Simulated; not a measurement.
CaCl₂: several calculations on one system

## 1. Relaxation

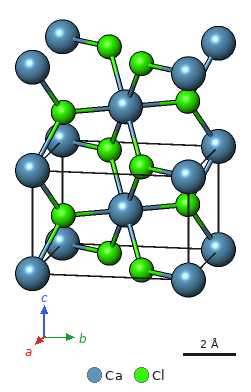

Solid CaCl2 (set up in Pnnm), before the relaxation. Style: ball-and-stick. Shown: the cell of the calculation, repeated 1 × 1 × 2 with one cell outlined, slightly off an axis.

Case: biaxial strain in the a-b plane of -2.0 %; c and atoms relaxed.

Method: DFT LDA, scalar-relativistic, plane waves, PAW.

Input file:
```yaml
crystal:
  lattice:
    - [5.9029058929, 0.0, 0.0]
    - [0.0, 6.1808981661, 0.0]
    - [0.0, 0.0, 4.0954883216]
  atoms:
    - { symbol: Ca, position: [0.0, 0.0, 0.0] }
    - { symbol: Ca, position: [0.5, 0.5, 0.5] }
    - { symbol: Cl, position: [0.255959544, 0.3497158482, 0.0] }
    - { symbol: Cl, position: [0.744040456, 0.6502841518, 0.0] }
    - { symbol: Cl, position: [0.755959544, 0.1502841518, 0.5] }
    - { symbol: Cl, position: [0.244040456, 0.8497158482, 0.5] }
basis:
  ecutwfc: 420
kpoints:
  mp_grid: { grid: [4, 4, 6] }
hamiltonian:
  xc: lda
scf:
  occupations: { method: gaussian, width: 0.02 }
output:
  forces: true
  stress: true
  eigenvalues: true
relax:
  adjacent_minimum: "off"
  f_tol: 0.008
  max_steps: 40
  cell: { stress_tol: 0.015, fix: [a, b, gamma] }
```

Run as
```bash
dft run input.yaml --threads 1 --pin off --max-ram 2560MiB --backend cpu --events-out ev --progress --plain --runs-dir out
```

**Where does the relaxation end?**

The largest moves relative to the cell, 0.021 Å, are those of Cl3, Cl4, Cl5 and Cl6. Cl5 goes along [−1 −3 0]. Ca stays in place. The volume changes by +0.5 %, with a unchanged at 5.903 Å, b unchanged at 6.181 Å, c 4.095 → 4.115 Å (+0.5 %). Near-neighbour distances that change, for instance: Ca1–Cl3 2.637 → 2.650 Å, Ca1–Cl5 2.670 → 2.675 Å. The space group stays Pnnm (No. 58). The energy falls by 0.4 meV per atom in 3 accepted moves (4 points after the start). Largest force component: 0.041 eV/Å at the start, 0.00049 eV/Å at the end. Pressure: 1.09 GPa at the start and 0.76 GPa at the end. At 1 point the geometry stayed and the basis and grid were re-selected for the new cell (energy shift of less than 0.05 meV per atom at most each time). The run took 44 s on 1 thread of Arm Neoverse V1 (shared host), peak memory 0.42 GiB.

Step by step:

```tsv
step	E − E(0), meV/atom	largest force component, eV/Å	pressure, GPa	volume, Å³/atom	note
0	0.00	0.0415	1.09	24.904	
1	-0.36	0.0114	0.75	25.051	
2	-0.38	0.0038	0.75	25.023	
3	-0.38	0.0005	0.76	25.023	
4	-0.38	0.0005	0.76	25.023	same geometry, new basis
```

## 2. Relaxation

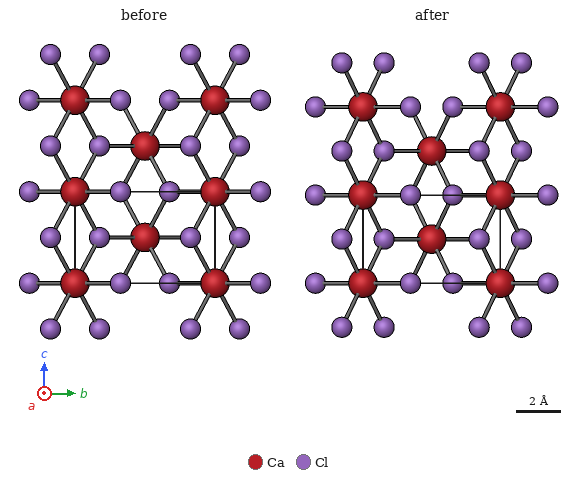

The structure of a crystal of CaCl₂ (set up in Pnnm) before (left) and after (right) a relaxation, at one scale.

A ball-and-stick model of the cell of the calculation, repeated 1 × 1 × 2 with one cell outlined, seen along the a axis.

These are results of DFT LDA, scalar-relativistic, plane waves, PAW, not measurements.

Input file:
```yaml
crystal:
  lattice:
    - [6.24, 0.0, 0.0]
    - [0.0, 6.43, 0.0]
    - [0.0, 0.0, 4.2]
  atoms:
    - { symbol: Ca, position: [0.0, 0.0, 0.0] }
    - { symbol: Ca, position: [0.5, 0.5, 0.5] }
    - { symbol: Cl, position: [0.275, 0.325, 0.0] }
    - { symbol: Cl, position: [0.725, 0.675, 0.0] }
    - { symbol: Cl, position: [0.775, 0.175, 0.5] }
    - { symbol: Cl, position: [0.225, 0.825, 0.5] }
basis:
  ecutwfc: 420
kpoints:
  mp_grid: { grid: [4, 4, 6] }
hamiltonian:
  xc: lda
scf:
  occupations: { method: gaussian, width: 0.02 }
output:
  forces: true
  stress: true
  eigenvalues: true
relax:
  adjacent_minimum: "off"
  f_tol: 0.005
  max_steps: 80
  cell: { stress_tol: 0.05 }
```

Run as
```bash
dft run input.yaml --threads 1 --pin off --max-ram 2560MiB --backend cpu --events-out ev --progress --plain --runs-dir out
```

Q: What changed between the two?

A: The largest moves relative to the cell, 0.17 Å, are those of Cl3, Cl4, Cl5 and Cl6. Cl3 goes along [−1 1 0]. Ca stays in place. Cell: a 6.240 → 6.023 Å (−3.5 %), b 6.430 → 6.307 Å (−1.9 %), c 4.200 → 4.047 Å (−3.6 %). Volume −8.8 %. Some distances before and after: Ca1–Cl5 2.765 → 2.677 Å, Ca1–Cl3 2.704 → 2.678 Å. The space group stays Pnnm (No. 58). After 6 accepted moves (8 points after the start) the energy has fallen by 22.8 meV per atom. Largest force component: 0.17 eV/Å at the start, 0.00043 eV/Å at the end. The pressure goes from −2.74 to 0.00 GPa. The line search rejected the trial step at point 4 of the run, counted from 0. The SCF was repeated once at an unchanged geometry on a basis and grid sized afresh for the cell, which shifted the energy by less than 0.05 meV per atom at most.

## 3. A change

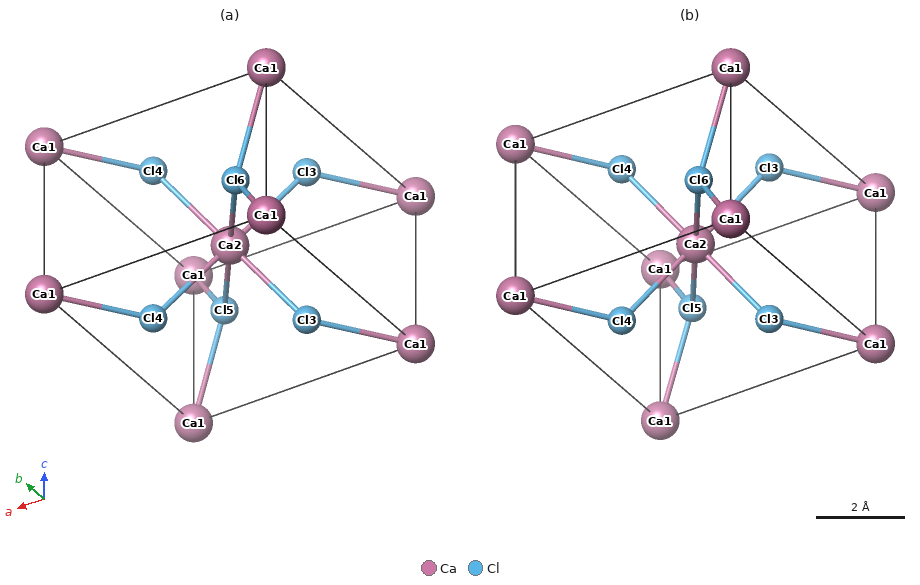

Left: solid CaCl$_{2}$ (set up in Pnnm). Right: the same structure after one change, at the same scale. The picture is a ball-and-stick view of the cell of the calculation, seen from a free direction.

Level of theory: DFT LDA, scalar-relativistic, plane waves, PAW. Settings: plane-wave cutoff 420 eV; k-point mesh 4 × 4 × 6; occupations gaussian; smearing width 0.02 eV; no spin polarisation.

Question: What distinguishes the right structure from the left one?

Answer: Biaxial strain in the a–b plane, −3.0 %, is applied. The c axis and the atoms are relaxed.

Question: How do the computed properties respond?

Answer: It costs 8.2 meV per atom. Pressure: 0.0 GPa before, 1.2 GPa after. The principal stresses (compression positive) are 1.9 GPa along a, 1.7 GPa along b, none along the third axis. Cell: a 6.023 → 5.843 Å (−3.0 %), b 6.307 → 6.118 Å (−3.0 %), c 4.047 → 4.153 Å (+2.6 %). Volume −3.4 %. The largest moves relative to the cell, 0.065 Å, are those of Cl3, Cl4, Cl5 and Cl6. Cl4 goes along [1 −3 0]. Ca stays in place. Among the bonded contacts that change: Ca–Cl 2.677 → 2.636 to 2.674 Å. The space group stays Pnnm (No. 58).
